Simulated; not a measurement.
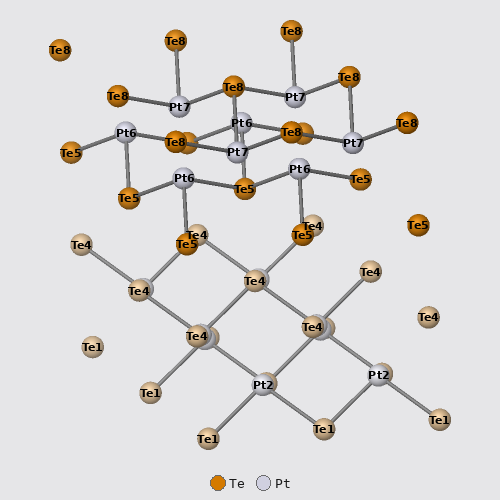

The system is a bilayer of two TePt sheets, the upper one turned by 180 degrees about the normal (8 atoms in the cell); the picture shows the structure at the first grid point; the lower layer is drawn fainter. The upper layer of a bilayer is slid over the lower one; relaxed at each slide: nothing; the origin of the map has Te5 above Te4; the distance between the facing planes is held at 3.63 Å. Places are given modulo a cell vector. The map is drawn in real space over the plane of the slide. The scan uses a 6 × 6 grid; 7 points were computed and 29 follow by symmetry. Energies are in mJ/m², from the lowest grid point. At a held distance the lowest stacking need not be the one that binds best once the distance relaxes. Method: DFT PBE+D3(BJ), scalar-relativistic, plane waves, PAW. Settings: cutoff 420 eV, k-mesh 9×9×1, gaussian smearing 0.1 eV, no spin polarisation.

Its coordinates:

```
CELL_PARAMETERS angstrom
3.94260 0.00000 0.00000
-1.97130 3.41439 0.00000
0.00000 0.00000 25.57232
ATOMIC_POSITIONS crystal
Te 0.00000 0.00000 0.17597
Pt 0.66666 0.33332 0.22560
Pt 0.33334 0.66668 0.28418
Te 0.00000 0.00000 0.33381
Te 0.00000 0.00000 0.47576
Pt 0.33334 0.66668 0.52538
Pt 0.66666 0.33332 0.58396
Te 0.00000 0.00000 0.63359
```

Range: slide of the upper layer along the first cell vector from 0.000 to 0.833; slide of the upper layer along the second cell vector from 0.000 to 0.833.

> Predict the map.

The lowest grid point is at (0/6, 3/6) of the cell vectors; the map holds 3 wells of about this depth. The highest grid point, (0/6, 0/6) of the cell vectors, lies 28.3 mJ/m² above the lowest. On the interpolated surface the easiest way out of the lowest well to a well of about the same depth near (3/6, 0/6) of the cell vectors passes a barrier of about 0.33 mJ/m². Facing atoms of the upper layer at the lowest point: Te above a bridge; at the highest: Te above Te, the Pt behind them above Pt.

```csv
"second ↓, first →",0/6,1/6,2/6,3/6,4/6,5/6
5/6,19.4,7.5,0.5,0.5,7.5,19.4
4/6,3.7,0.5,0.4,0.5,3.7,7.5
3/6,0.0,0.5,0.5,0.0,0.5,0.5
2/6,3.7,7.5,3.7,0.5,0.4,0.5
1/6,19.4,19.4,7.5,0.5,0.5,7.5
0/6,28.3,19.4,3.7,0.0,3.7,19.4
```

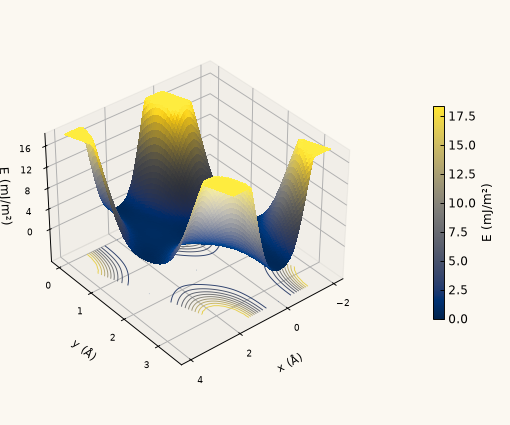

Drawn: a relief with its contours projected below, the highest walls cut off. Between grid points the surface is interpolated.

Each point was launched as `dft run input.yaml --threads 4 --pin off --max-ram 12288MiB --backend cpu --events-out ev --progress --plain --runs-dir out`. The whole map (7 points run) took 74 s on 4 threads of Intel(R) Xeon(R) 6975P-C (Granite Rapids), on a shared host.

PAW datasets: the set soft_1.
